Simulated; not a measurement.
Cu

The calculation's input:

```
crystal:
  lattice:
    - [11.5683224068, 0.0, 1.4014e-06]
    - [0.0, 2.2546350667, 0.0]
    - [-4.5948541118, 0.0, 21.7431577353]
  atoms:
    - { symbol: Cu, position: [0.5, 0.5, 0.5] }
basis:
  ecutwfc: 420
kpoints:
  mp_grid: { grid: [6, 30, 4] }
hamiltonian:
  xc: pbesol
  dispersion: d3bj
scf:
  occupations: { method: gaussian, width: 0.15 }
output:
  forces: true
  stress: true
  eigenvalues: true
  write_density: true
  write_potential: true
  elf: true
  volumetric_format: npy
```

Launched as:

```sh
dft run input.yaml --threads 1 --pin off --max-ram 2560MiB --backend cpu --events-out ev --progress --plain --runs-dir out
```

Below, planes, directions and counts refer to the conventional cell (a = 11.57 Å, b = 2.25 Å, c = 22.22 Å, α = 90.00°, β = 101.93°, γ = 90.00°).

Space group P2/m; a cell that goes back to a database of computed crystals (as listed there, or changed since), not necessarily the ambient phase; computed without spin polarisation.

Method: DFT PBEsol+D3(BJ), scalar-relativistic, plane waves, PAW.

> What can the converged valence pseudo-density and electron localisation function tell about the bonding?

Cu–Cu (2.25 Å): the density is about 0.4 e/Å³ at the midpoint; the ELF is about 0.20 at the midpoint (no shared electron pair shows on this line).

> Metal or insulator at this level of theory?

It is gapless in this calculation (a metal or semimetal).

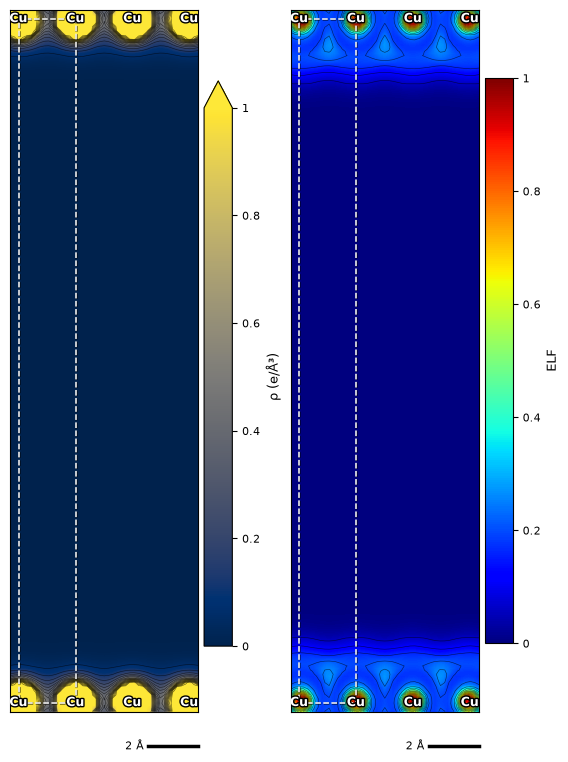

Computed valence pseudo-density and electron localisation function on the (101) plane of the conventional cell, in this order. 

The density is the valence pseudo-density of a PAW calculation; it isn't the true density close to the nuclei.

The PBEsol+D3(BJ) single point behind this took 64 s of wall time on one thread of Intel Xeon 6975P-C (Granite Rapids), with a peak memory of 1.7 GiB. The host was shared, and the program was a development build.
